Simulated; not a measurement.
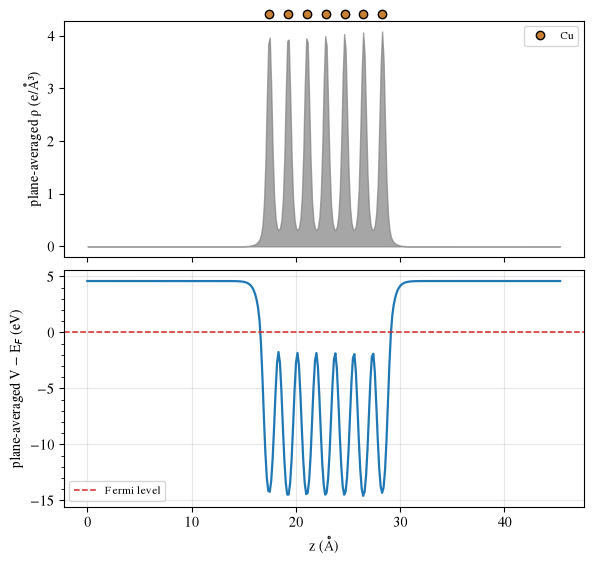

Figure 1: Cu (slab). Plane average of the electrostatic potential energy of an electron and of the valence charge density (pseudo) across the slab. Circles mark the heights of the atoms.

Computed with an electronic-structure code, Kohn-Sham DFT of a periodic cell, PBE, built-in PAW.

Input file:

```
crystal:
  lattice:
    - [2.556191014, 0.0, 0.0]
    - [0.0, 2.556191014, 0.0]
    - [0.0, 0.0, 25.845]
  atoms:
    - { symbol: Cu, position: [0.5, 0.5, 0.2901915264] }
    - { symbol: Cu, position: [0.0, 0.0, 0.3601276843] }
    - { symbol: Cu, position: [0.5, 0.5, 0.4300638421] }
    - { symbol: Cu, position: [0.0, 0.0, 0.5] }
    - { symbol: Cu, position: [0.5, 0.5, 0.5699361579] }
    - { symbol: Cu, position: [0.0, 0.0, 0.6398723157] }
    - { symbol: Cu, position: [0.5, 0.5, 0.7098084736] }
  periodic: [true, true, false]
hamiltonian:
  xc: pbe
  pseudopotentials: { kind: paw }
kpoints:
  mp_grid: { grid: [10, 10, 1] }
scf:
  occupations: { method: fermi_dirac, width: 0.05 }
output:
  forces: true
  eigenvalues: true
  write_density: true
  write_potential: true
  elf: true
  volumetric_format: npy
```

Run with:

```sh
dft run input.yaml --threads 4 --pin off --max-ram 11264MiB --backend cpu --events-out ev --progress --plain --runs-dir out
```

Q: What is the work function?

A: The potential is flat in the vacuum, 4.59 eV above the Fermi level; this is the work function, the same on both faces.

Q: How thick is the slab, and how wide the vacuum?

A: The outermost nuclei are 10.8 Å apart, in 7 atomic planes; the rest of the cell's height, 34.6 Å, is vacuum.

The run behind this (7 atoms in its input) took 10 s (wall time) on 4 threads of Arm Neoverse V2, with a peak memory of 0.99 GiB. The host was shared, so the time is rough. The program was a development build.
